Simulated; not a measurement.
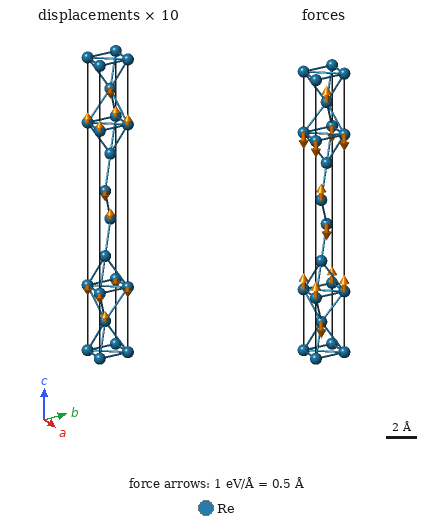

Left: a symmetric starting cell of Re, with orange arrows for the displacements applied to it (without the part that the change of the cell carries along). Right: the displaced structure with the computed forces. Besides, the cell is strained by −4.9 % along c and +1.1 % across it (volume −2.7 %). The picture is a ball-and-stick view of the conventional cell (3 times the calculation's cell), seen slightly off an axis. Lengths and directions refer to the drawn axes.

Computed with DFT PBEsol, scalar-relativistic, plane waves, PAW. (plane-wave cutoff 420 eV; k-point mesh 18 × 18 × 18; occupations gaussian; smearing width 0.1 eV; no spin polarisation)

> How do the forces relate to the distortion?

Atoms are displaced by 0.07 Å relative to the cell. No relaxation follows. The starting cell wasn't computed here and needn't be at equilibrium, so the pressure needn't be due to the change alone. The pressure is 7.4 GPa (not all of it need come from the change, since the unchanged cell can be under pressure at this level too). The principal stresses (compression positive) are 27.2 GPa along c and −2.5 GPa across it. The largest forces, 2.3 eV/Å, act on 2 Re atoms of the calculation's cell. The forces point straight back along the displacements (cosine −1.00). Among the bonded contacts that change: Re–Re 2.746 → 2.558 to 2.726 Å, Re–Re 2.768 → 2.800 Å. The space group stays R-3m (No. 166).

The PBEsol single point behind this (3 atoms in its input) took 70 s on one thread (processor not recorded). The command was `dft run input.yaml --threads 1 --pin off --max-ram 1331MiB --backend cpu --events-out ev --progress --plain --runs-dir out`. The program was a development build.
